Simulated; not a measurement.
Run report: Al8As8H2CO2, geometry relaxation (part 1 of 6)

The run: geometry relaxation of Al8As8H2CO2 (slab, 21 atoms in the cell). Method and program: DFT PBE+D3(BJ), scalar-relativistic, plane waves, PAW, no spin polarisation.

The structure derives from an entry of the Crystallography Open Database. The input holds or restrains some coordinates. Forces given for the steps count only the free coordinates. It belongs to a series of runs on one base structure; here: 1 HCOOH a cell, donor, over a bridge Al-As site. Figures and captions count atoms from 1; the log counts them from 0 in places.

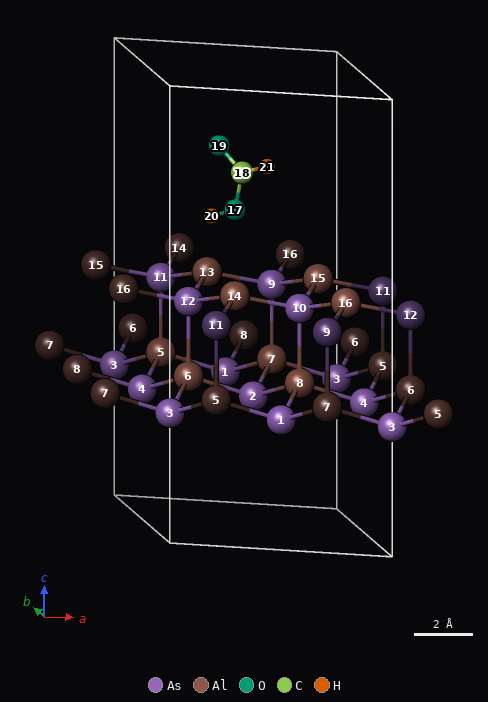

The input geometry (ball-and-stick view of the cell of the calculation, with the vacuum cut short, seen slightly off an axis; neighbours outside the cell are drawn fainter; atoms are numbered from 1 in the order of the input). An atom can appear more than once, as a periodic image.

## Summary

| quantity | value |
| --- | --- |
| outcome | converged under the restraints of the input |
| electrons treated | 162 |
| free energy | −44571.2534 eV |
| work function, top face | 4.61 eV |
| work function, bottom face | 5.51 eV |
| Fermi energy | −1.538 eV |
| gap on the k-point mesh | 0.52 eV |
| final volume | 1368.28 Å³ |
| work function (upper face) | 4.61 eV |
| largest force (length of the vector) at the end, held atoms and coordinates included | 0.380 eV/Å |
| hardware | 4 threads of Arm Neoverse V1, 24 GiB of memory available, shared host |
| wall time | 8.1 min (CPU time 31 min) |
| peak memory | 3 GiB |

Warnings of the run: the exchange-correlation potential is rough where the density is thin.

## Input
```yaml
crystal:
  lattice:
    - [8.0103882437, 0.0, 0.0]
    - [-4.0051941218, 6.9371997132, 0.0]
    - [0.0, 0.0, 24.622784133]
  atoms:
    - { symbol: As, position: [0.5, 0.0, 0.3249023326] }
    - { symbol: As, position: [0.5, 0.5, 0.3249023326] }
    - { symbol: As, position: [0.0, 0.0, 0.3249023326] }
    - { symbol: As, position: [0.0, 0.5, 0.3249023326] }
    - { symbol: Al, position: [0.1666666667, 0.8333333333, 0.3581055976] }
    - { symbol: Al, position: [0.1666666667, 0.3333333333, 0.3581055976] }
    - { symbol: Al, position: [0.6666666667, 0.8333333333, 0.3581055976] }
    - { symbol: Al, position: [0.6666666667, 0.3333333333, 0.3581055976] }
    - { symbol: As, position: [0.6666666667, 0.8333333333, 0.4659877991] }
    - { symbol: As, position: [0.6666666667, 0.3333333333, 0.4659877991] }
    - { symbol: As, position: [0.1666666667, 0.8333333333, 0.4659877991] }
    - { symbol: As, position: [0.1666666667, 0.3333333333, 0.4659877991] }
    - { symbol: Al, position: [0.3333333333, 0.6666666667, 0.4888338255] }
    - { symbol: Al, position: [0.3333333333, 0.1666666667, 0.4888338255] }
    - { symbol: Al, position: [0.8333333333, 0.6666666667, 0.4888338255] }
    - { symbol: Al, position: [0.8333333333, 0.1666666667, 0.4888338255] }
    - { symbol: O, position: [0.3459651433, 0.211916638, 0.609388836] }
    - { symbol: C, position: [0.374710244, 0.2005103294, 0.6646344164] }
    - { symbol: O, position: [0.2813980777, 0.2375429952, 0.6990050219] }
    - { symbol: H, position: [0.25, 0.25, 0.5960515952] }
    - { symbol: H, position: [0.4777522513, 0.1596132276, 0.6781341083] }
basis:
  ecutwfc: 420
kpoints:
  mp_grid: { grid: [2, 2, 1] }
hamiltonian:
  xc: pbe
  dispersion: d3bj
scf:
  occupations: { method: gaussian, width: 0.05 }
output:
  forces: true
  eigenvalues: true
  write_density: true
  write_potential: true
  elf: true
  volumetric_format: npy
relax:
  adjacent_minimum: "off"
  f_tol: 0.04
  max_steps: 100
  constraints: [{ sites: [0, 1, 2, 3, 4, 5, 6, 7] }]
efield:
  axis: 3
  dipole_correction: true
  ramp_width: 0.04
```

Run as:
```bash
dft run input.yaml --threads 4 --pin off --max-ram 10240MiB --backend cpu --events-out ev --progress --plain --runs-dir out
```

## The program's output
```
Engine: dft, aarch64-unknown-linux-gnu
Pseudopotentials: kind: paw
Pseudopotential: As, paw, valence charge 15, recommended cutoff 420 eV (normal), As.paw
Pseudopotential: Al, paw, valence charge 3, recommended cutoff 420 eV (normal), Al.paw
Pseudopotential: O, paw, valence charge 6, recommended cutoff 420 eV (normal), O.paw
Pseudopotential: C, paw, valence charge 4, recommended cutoff 420 eV (normal), C.paw
Pseudopotential: H, paw, valence charge 1, recommended cutoff 420 eV (normal), H.paw
Functional definition: PBE
  parameter kappa = 0.804
  parameter beta = 0.06672455060314922
  exchange = pbe_x(kappa = kappa, mu = beta*pi^2/3)
  correlation = pbe_c(beta = beta)
Crystal: 21 atoms, lattice volume = 1368.280 Å³
Basis set: ecut = 420 eV, 26825 PW (Γ), exchange–correlation on 108×108×360 points (8 copies of the dense FFT grid, shifted against one another)
Bands: 102, of which v1, the nominal top of the filled ones, is band 81 counted from 1 (80 counted from 0)
Symmetry: 1 space group operations
Space group: P1 (ITA 1), of the structure as read, at distance tolerance 1.1e-4 Å
k-points: 4
Non-local potential: As, projectors of the file, l = 0: 2, l = 1: 2, l = 2: 3, l = 3: 1
Non-local potential: Al, projectors of the file, l = 0: 2, l = 1: 2, l = 2: 1
Non-local potential: O, projectors of the file, l = 0: 2, l = 1: 2, l = 2: 1
Non-local potential: C, projectors of the file, l = 0: 2, l = 1: 2, l = 2: 1
Non-local potential: H, projectors of the file, l = 0: 2, l = 1: 1
PAW form: soft (Blöchl's): semilocal exchange-correlation on the pseudo side does not see the compensation charge
PAW one-centre angular grid: As, 590 points (default); XC on 64 Gauss nodes
PAW one-centre angular grid: Al, 110 points (default); XC on 64 Gauss nodes
PAW one-centre angular grid: O, 110 points (default); XC on 64 Gauss nodes
PAW one-centre angular grid: C, 110 points (default); XC on 64 Gauss nodes
PAW one-centre angular grid: H, 110 points (default); XC on 64 Gauss nodes
Initial density: superposition of atomic densities (neutral atoms: chi_scale 0, normalization atom), corrected by the library's trained network
Initial wavefunctions: pseudopotential atomic-orbital guess
Functional: x = pbe(κ = 0.804, μ = 0.2195149727645171), c = pbe(β = 0.06672455060314922)
SCF iter   1: F=—  HF=-44569.162577 eV  |F-HF|=—  |Δ(HF+E_count)|=         —  Δρ=2.97e-3  dr2=1.71e0  ethr=1.77e-3  p=0.320 e·Å  D=4.23e-2 V/Å  ΔV_dip=-1.04 eV  dr2_dipole=5.22e-1  V_vac-E_F(+/−)=4.29/5.33 eV  ⟨swp⟩=8.0  Hψ=1755  notcnv=0  defer=14
efield: sawtooth ramp at fractional position 0.9920 (placed from the atoms, in the widest stretch of the axis that holds none; the zero of the levels goes with the place), width 0.0400; the density the first Hamiltonian is built on has a dipole p = 0.320 e·Å; the dipole correction subtracts the counter field D = 4.23e-2 V/Å, which shifts the + side's vacuum level by -1.04 eV against the − side's; the planar-averaged density in the ramp window peaks in size at 1.1e-5 e/Å³
preconditioner: auto → Resta (q_TF=auto, 1.912 Å⁻¹)  ε∞=2.2  [insulator: Δε(μ)=0.769 eV  Ē_g=8.182 eV  σ=0.050 eV  W_gap=1.00  n_scr=176 (ndim 8)  ℏωp=8.9 eV  f_vac=0.633  D(μ)=0.00/eV (n_scr^D=0)  ε∞_Penn≈2.2  vacuum switching on, ρ_ref=4.9e-3 e/Å³]
SCF iter   2: F=—  HF=-44570.696941 eV  |F-HF|=—  |Δ(HF+E_count)|=    1.53e0  Δρ=1.43e-2  dr2=5.03e1  ethr=1.06e-3  p=0.989 e·Å  D=1.31e-1 V/Å  ΔV_dip=-3.22 eV  dr2_dipole=1.65e1  V_vac-E_F(+/−)=3.16/6.38 eV  ⟨swp⟩=3.0  Hψ=595  notcnv=0  defer=54  recentre
preconditioner: auto → LDOS  [metal: Δε(μ)=0.039 eV  Ē_g=7.949 eV  σ=0.050 eV  W_gap=0.37  n_scr=176 (ndim 8)  ℏωp=8.9 eV  f_vac=0.633  D(μ)=26.02/eV (n_scr^D=152)  β→1.0]
SCF iter   3: F=—  HF=-44569.084200 eV  |F-HF|=—  |Δ(HF+E_count)|=    1.61e0  Δρ=2.19e-3  dr2=1.04e0  ethr=1.06e-3  p=0.363 e·Å  D=4.80e-2 V/Å  ΔV_dip=-1.18 eV  dr2_dipole=3.28e-1  V_vac-E_F(+/−)=4.19/5.38 eV  ⟨swp⟩=3.0  Hψ=622  notcnv=0  defer=28
SCF iter   4: F=—  HF=-44568.992134 eV  |F-HF|=—  |Δ(HF+E_count)|=   9.21e-2  Δρ=2.20e-3  dr2=3.31e-1  ethr=6.41e-4  p=0.480 e·Å  D=6.34e-2 V/Å  ΔV_dip=-1.56 eV  dr2_dipole=7.30e-2  V_vac-E_F(+/−)=3.84/5.40 eV  ⟨swp⟩=2.2  Hψ=478  notcnv=0  defer=53
SCF iter   5: F=—  HF=-44568.952885 eV  |F-HF|=—  |Δ(HF+E_count)|=   3.92e-2  Δρ=6.23e-4  dr2=6.88e-3  ethr=2.04e-4  p=0.555 e·Å  D=7.34e-2 V/Å  ΔV_dip=-1.81 eV  dr2_dipole=3.45e-4  V_vac-E_F(+/−)=3.65/5.45 eV  ⟨swp⟩=2.0  Hψ=544  notcnv=0  defer=54
SCF iter   6: F=—  HF=-44568.952359 eV  |F-HF|=—  |Δ(HF+E_count)|=   5.26e-4  Δρ=2.22e-4  dr2=2.33e-3  ethr=4.25e-6  p=0.560 e·Å  D=7.41e-2 V/Å  ΔV_dip=-1.82 eV  dr2_dipole=6.24e-4  V_vac-E_F(+/−)=3.63/5.45 eV  ⟨swp⟩=2.0  Hψ=577  notcnv=0  defer=54
SCF iter   7: F=—  HF=-44568.952474 eV  |F-HF|=—  |Δ(HF+E_count)|=   1.15e-4  Δρ=7.32e-5  dr2=8.18e-4  ethr=1.44e-6  p=0.559 e·Å  D=7.39e-2 V/Å  ΔV_dip=-1.82 eV  dr2_dipole=2.44e-4  V_vac-E_F(+/−)=3.63/5.45 eV  ⟨swp⟩=2.0  Hψ=358  notcnv=0  defer=54
SCF iter   8: F=—  HF=-44568.952456 eV  |F-HF|=—  |Δ(HF+E_count)|=   1.86e-5  Δρ=3.81e-5  dr2=1.85e-4  ethr=5.05e-7  p=0.557 e·Å  D=7.37e-2 V/Å  ΔV_dip=-1.81 eV  dr2_dipole=5.92e-5  V_vac-E_F(+/−)=3.63/5.44 eV  ⟨swp⟩=1.0  Hψ=354  notcnv=0  defer=54
SCF iter   9: F=-44568.952426 eV  HF=-44568.952445 eV  |F-HF|=1.95e-5  |Δ(HF+E_count)|=   1.03e-5  Δρ=1.91e-5  dr2=1.97e-5  ethr=2.47e-8  p=0.556 e·Å  D=7.35e-2 V/Å  ΔV_dip=-1.81 eV  dr2_dipole=4.37e-6  V_vac-E_F(+/−)=3.63/5.44 eV  ⟨swp⟩=22.0  Hψ=3745  notcnv=0
SCF 1 converged in 9 iterations: F = -44568.952426 eV  dr2 = 1.97e-5
  greatest PAW one-centre occupation: 0.999 electrons in one spin orbital (limit 2), on the As atom at site 1 (counted from 0), in its partial waves of l = 2
relax step   1: F+E_penalty+E_count = -44568.95242583 eV  Δ(F+E_penalty+E_count) = +0.000e0 eV  max|allowed force component| = 5.270e0 eV/Å  Δτ_max = 0.0000 Å  (9 SCF iters, dr2 threshold 4.00e-5 eV, accepted)
Initial density: handed on by an earlier stage of this run
Initial wavefunctions: those handed on with the density
iter 1 solved again at ethr=1.86e-4 eV; its pass at ethr=3.10e-3 eV (dr2=3.01e-1 eV) is discarded
SCF iter   1: F=—  HF=-44569.329805 eV  |F-HF|=—  |Δ(HF+E_count)|=         —  Δρ=8.04e-3  dr2=3.10e-1  ethr=1.86e-4  p=0.556 e·Å  D=7.35e-2 V/Å  ΔV_dip=-1.81 eV  dr2_dipole=6.43e-4  V_vac-E_F(+/−)=3.64/5.45 eV  ⟨swp⟩=1.5  Hψ=1496  notcnv=0  defer=48
efield: sawtooth ramp at fractional position 0.9920 (handed on by an earlier solve), width 0.0400; the density the first Hamiltonian is built on has a dipole p = 0.556 e·Å; the dipole correction subtracts the counter field D = 7.35e-2 V/Å, which shifts the + side's vacuum level by -1.81 eV against the − side's; the planar-averaged density in the ramp window peaks in size at 1.0e-7 e/Å³
preconditioner: auto → Resta (q_TF=auto, 1.912 Å⁻¹)  ε∞=2.2  [insulator: Δε(μ)=0.190 eV  Ē_g=8.159 eV  σ=0.050 eV  W_gap=0.99  n_scr=176 (ndim 8)  ℏωp=8.9 eV  f_vac=0.634  D(μ)=0.44/eV (n_scr^D=0)  ε∞_Penn≈2.2  vacuum switching on, ρ_ref=4.8e-3 e/Å³]
SCF iter   2: F=—  HF=-44569.290772 eV  |F-HF|=—  |Δ(HF+E_count)|=   3.90e-2  Δρ=3.72e-3  dr2=5.90e-2  ethr=1.86e-4  p=0.592 e·Å  D=7.83e-2 V/Å  ΔV_dip=-1.93 eV  dr2_dipole=6.36e-5  V_vac-E_F(+/−)=3.53/5.46 eV  ⟨swp⟩=2.2  Hψ=547  notcnv=0  defer=48
preconditioner: auto → LDOS  [insulator: Δε(μ)=0.184 eV  Ē_g=8.159 eV  σ=0.050 eV  W_gap=0.99  n_scr=176 (ndim 8)  ℏωp=8.9 eV  f_vac=0.634  D(μ)=0.57/eV (n_scr^D=2)  ε∞_Penn≈2.2  β→1.0]
SCF iter   3: F=—  HF=-44569.307144 eV  |F-HF|=—  |Δ(HF+E_count)|=   1.64e-2  Δρ=1.83e-3  dr2=4.43e-2  ethr=3.64e-5  p=0.575 e·Å  D=7.61e-2 V/Å  ΔV_dip=-1.87 eV  dr2_dipole=4.37e-4  V_vac-E_F(+/−)=3.57/5.44 eV  ⟨swp⟩=3.0  Hψ=574  notcnv=0  defer=48
SCF iter   4: F=—  HF=-44569.296563 eV  |F-HF|=—  |Δ(HF+E_count)|=   1.06e-2  Δρ=5.42e-4  dr2=3.66e-3  ethr=2.73e-5  p=0.589 e·Å  D=7.80e-2 V/Å  ΔV_dip=-1.92 eV  dr2_dipole=2.85e-5  V_vac-E_F(+/−)=3.53/5.45 eV  ⟨swp⟩=2.0  Hψ=600  notcnv=0  defer=52
SCF iter   5: F=—  HF=-44569.295925 eV  |F-HF|=—  |Δ(HF+E_count)|=   6.39e-4  Δρ=1.75e-4  dr2=4.18e-4  ethr=2.26e-6  p=0.586 e·Å  D=7.75e-2 V/Å  ΔV_dip=-1.91 eV  dr2_dipole=3.06e-7  V_vac-E_F(+/−)=3.54/5.45 eV  ⟨swp⟩=3.0  Hψ=581  notcnv=0  defer=52
SCF iter   6: F=-44569.295859 eV  HF=-44569.295861 eV  |F-HF|=1.58e-6  |Δ(HF+E_count)|=   6.37e-5  Δρ=3.23e-5  dr2=1.82e-5  ethr=6.17e-8  p=0.587 e·Å  D=7.76e-2 V/Å  ΔV_dip=-1.91 eV  dr2_dipole=7.25e-7  V_vac-E_F(+/−)=3.54/5.45 eV  ⟨swp⟩=21.8  Hψ=3979  notcnv=0
SCF 2 converged in 6 iterations: F = -44569.295859 eV  dr2 = 1.82e-5
relax step   2: F+E_penalty+E_count = -44569.29585944 eV  Δ(F+E_penalty+E_count) = -3.434e-1 eV  max|allowed force component| = 1.866e0 eV/Å  Δτ_max = 0.1917 Å  (6 SCF iters, dr2 threshold 1.00e-4 eV, accepted)
[... from here on the SCF iterations and repeated set-up lines of each step are left out, up to the last step ...]
SCF 3 converged in 6 iterations: F = -44569.299268 eV  dr2 = 1.09e-5
relax step   3: F+E_penalty+E_count = -44569.29926815 eV  Δ(F+E_penalty+E_count) = -3.409e-3 eV  max|allowed force component| = 1.828e0 eV/Å  Δτ_max = 0.1911 Å  (6 SCF iters, dr2 threshold 1.00e-4 eV, accepted)
SCF 4 converged in 6 iterations: F = -44569.407802 eV  dr2 = 7.75e-6
relax step   4: F+E_penalty+E_count = -44569.40780193 eV  Δ(F+E_penalty+E_count) = -1.085e-1 eV  max|allowed force component| = 8.461e-1 eV/Å  Δτ_max = 0.1728 Å  (6 SCF iters, dr2 threshold 1.00e-4 eV, accepted)
SCF 5 converged in 6 iterations: F = -44569.442956 eV  dr2 = 1.15e-5
relax step   5: F+E_penalty+E_count = -44569.44295626 eV  Δ(F+E_penalty+E_count) = -3.515e-2 eV  max|allowed force component| = 6.497e-1 eV/Å  Δτ_max = 0.1950 Å  (6 SCF iters, dr2 threshold 1.00e-4 eV, accepted)
SCF 6 converged in 6 iterations: F = -44569.486448 eV  dr2 = 6.56e-5
relax step   6: F+E_penalty+E_count = -44569.48644812 eV  Δ(F+E_penalty+E_count) = -4.349e-2 eV  max|allowed force component| = 4.699e-1 eV/Å  Δτ_max = 0.1949 Å  (6 SCF iters, dr2 threshold 9.04e-5 eV, accepted)
SCF 7 converged in 7 iterations: F = -44569.522116 eV  dr2 = 9.20e-5
relax step   7: F+E_penalty+E_count = -44569.52211647 eV  Δ(F+E_penalty+E_count) = -3.567e-2 eV  max|allowed force component| = 2.812e-1 eV/Å  Δτ_max = 0.1975 Å  (7 SCF iters, dr2 threshold 1.00e-4 eV, accepted)
SCF 8 converged in 8 iterations: F = -44569.540238 eV  dr2 = 8.89e-6
relax step   8: F+E_penalty+E_count = -44569.54023767 eV  Δ(F+E_penalty+E_count) = -1.812e-2 eV  max|allowed force component| = 1.906e-1 eV/Å  Δτ_max = 0.1926 Å  (8 SCF iters, dr2 threshold 2.83e-5 eV, accepted)
SCF 9 converged in 11 iterations: F = -44569.587817 eV  dr2 = 1.81e-7
relax step   9: F+E_penalty+E_count = -44569.58781683 eV  Δ(F+E_penalty+E_count) = -4.758e-2 eV  max|allowed force component| = 4.020e-1 eV/Å  Δτ_max = 0.1957 Å  (11 SCF iters, dr2 threshold 1.30e-5 eV, accepted)
SCF 10 converged in 10 iterations: F = -44569.656186 eV  dr2 = 2.44e-5
relax step  10: F+E_penalty+E_count = -44569.65618578 eV  Δ(F+E_penalty+E_count) = -6.837e-2 eV  max|allowed force component| = 4.094e-1 eV/Å  Δτ_max = 0.1944 Å  (10 SCF iters, dr2 threshold 7.42e-5 eV, accepted)
SCF 11 converged in 9 iterations: F = -44569.698811 eV  dr2 = 5.77e-5
relax step  11: F+E_penalty+E_count = -44569.69881050 eV  Δ(F+E_penalty+E_count) = -4.262e-2 eV  max|allowed force component| = 4.289e-1 eV/Å  Δτ_max = 0.1955 Å  (9 SCF iters, dr2 threshold 1.00e-4 eV, accepted)
SCF 12 converged in 8 iterations: F = -44569.678815 eV  dr2 = 3.60e-5
relax step  12: F+E_penalty+E_count = -44569.67881455 eV  Δ(F+E_penalty+E_count) = +2.000e-2 eV  max|allowed force component| = 1.176e0 eV/Å  Δτ_max = 0.1926 Å  (8 SCF iters, dr2 threshold 1.00e-4 eV, rejected (line search))
SCF 13 converged in 14 iterations: F = -44569.729090 eV  dr2 = 8.58e-8
relax step  13: F+E_penalty+E_count = -44569.72909045 eV  Δ(F+E_penalty+E_count) = -3.028e-2 eV  max|allowed force component| = 2.018e-1 eV/Å  Δτ_max = 0.0941 Å  (14 SCF iters, accepted)
SCF 14 converged in 9 iterations: F = -44569.745670 eV  dr2 = 5.87e-6
relax step  14: F+E_penalty+E_count = -44569.74566995 eV  Δ(F+E_penalty+E_count) = -1.658e-2 eV  max|allowed force component| = 1.998e-1 eV/Å  Δτ_max = 0.0959 Å  (9 SCF iters, dr2 threshold 9.02e-6 eV, accepted)
SCF 15 converged in 9 iterations: F = -44569.776532 eV  dr2 = 3.82e-6
relax step  15: F+E_penalty+E_count = -44569.77653163 eV  Δ(F+E_penalty+E_count) = -3.086e-2 eV  max|allowed force component| = 2.579e-1 eV/Å  Δτ_max = 0.1463 Å  (9 SCF iters, dr2 threshold 8.84e-6 eV, accepted)
SCF 16 converged in 7 iterations: F = -44569.840215 eV  dr2 = 3.94e-5
relax step  16: F+E_penalty+E_count = -44569.84021484 eV  Δ(F+E_penalty+E_count) = -6.368e-2 eV  max|allowed force component| = 3.422e-1 eV/Å  Δτ_max = 0.1951 Å  (7 SCF iters, dr2 threshold 6.51e-5 eV, accepted)
SCF 17 converged in 6 iterations: F = -44569.948695 eV  dr2 = 5.25e-5
relax step  17: F+E_penalty+E_count = -44569.94869508 eV  Δ(F+E_penalty+E_count) = -1.085e-1 eV  max|allowed force component| = 4.053e-1 eV/Å  Δτ_max = 0.1941 Å  (6 SCF iters, dr2 threshold 1.00e-4 eV, accepted)
SCF 18 converged in 6 iterations: F = -44570.147811 eV  dr2 = 6.24e-5
relax step  18: F+E_penalty+E_count = -44570.14781069 eV  Δ(F+E_penalty+E_count) = -1.991e-1 eV  max|allowed force component| = 5.998e-1 eV/Å  Δτ_max = 0.1942 Å  (6 SCF iters, dr2 threshold 1.00e-4 eV, accepted)
SCF 19 converged in 6 iterations: F = -44570.392443 eV  dr2 = 1.78e-5
relax step  19: F+E_penalty+E_count = -44570.39244344 eV  Δ(F+E_penalty+E_count) = -2.446e-1 eV  max|allowed force component| = 6.876e-1 eV/Å  Δτ_max = 0.1973 Å  (6 SCF iters, dr2 threshold 1.00e-4 eV, accepted)
SCF 20 converged in 6 iterations: F = -44570.626546 eV  dr2 = 1.11e-5
relax step  20: F+E_penalty+E_count = -44570.62654644 eV  Δ(F+E_penalty+E_count) = -2.341e-1 eV  max|allowed force component| = 6.493e-1 eV/Å  Δτ_max = 0.1927 Å  (6 SCF iters, dr2 threshold 1.00e-4 eV, accepted)
SCF 21 converged in 6 iterations: F = -44570.822693 eV  dr2 = 2.01e-5
relax step  21: F+E_penalty+E_count = -44570.82269256 eV  Δ(F+E_penalty+E_count) = -1.961e-1 eV  max|allowed force component| = 5.187e-1 eV/Å  Δτ_max = 0.1950 Å  (6 SCF iters, dr2 threshold 1.00e-4 eV, accepted)
SCF 22 converged in 7 iterations: F = -44570.959696 eV  dr2 = 6.64e-6
relax step  22: F+E_penalty+E_count = -44570.95969623 eV  Δ(F+E_penalty+E_count) = -1.370e-1 eV  max|allowed force component| = 3.943e-1 eV/Å  Δτ_max = 0.2000 Å  (7 SCF iters, dr2 threshold 1.00e-4 eV, accepted)
SCF 23 converged in 5 iterations: F = -44571.051708 eV  dr2 = 7.36e-5
relax step  23: F+E_penalty+E_count = -44571.05170788 eV  Δ(F+E_penalty+E_count) = -9.201e-2 eV  max|allowed force component| = 2.592e-1 eV/Å  Δτ_max = 0.1950 Å  (5 SCF iters, dr2 threshold 8.99e-5 eV, accepted)
SCF 24 converged in 6 iterations: F = -44571.121151 eV  dr2 = 2.70e-5
relax step  24: F+E_penalty+E_count = -44571.12115116 eV  Δ(F+E_penalty+E_count) = -6.944e-2 eV  max|allowed force component| = 1.786e-1 eV/Å  Δτ_max = 0.2000 Å  (6 SCF iters, dr2 threshold 2.90e-5 eV, accepted)
SCF 25 converged in 7 iterations: F = -44571.179690 eV  dr2 = 2.63e-6
relax step  25: F+E_penalty+E_count = -44571.17969002 eV  Δ(F+E_penalty+E_count) = -5.854e-2 eV  max|allowed force component| = 1.415e-1 eV/Å  Δτ_max = 0.1950 Å  (7 SCF iters, dr2 threshold 1.38e-5 eV, accepted)
SCF 26 converged in 7 iterations: F = -44571.190810 eV  dr2 = 2.47e-6
relax step  26: F+E_penalty+E_count = -44571.19081002 eV  Δ(F+E_penalty+E_count) = -1.112e-2 eV  max|allowed force component| = 7.972e-1 eV/Å  Δτ_max = 0.1951 Å  (7 SCF iters, dr2 threshold 9.50e-6 eV, accepted)
SCF 27 converged in 6 iterations: F = -44571.229862 eV  dr2 = 2.36e-5
```
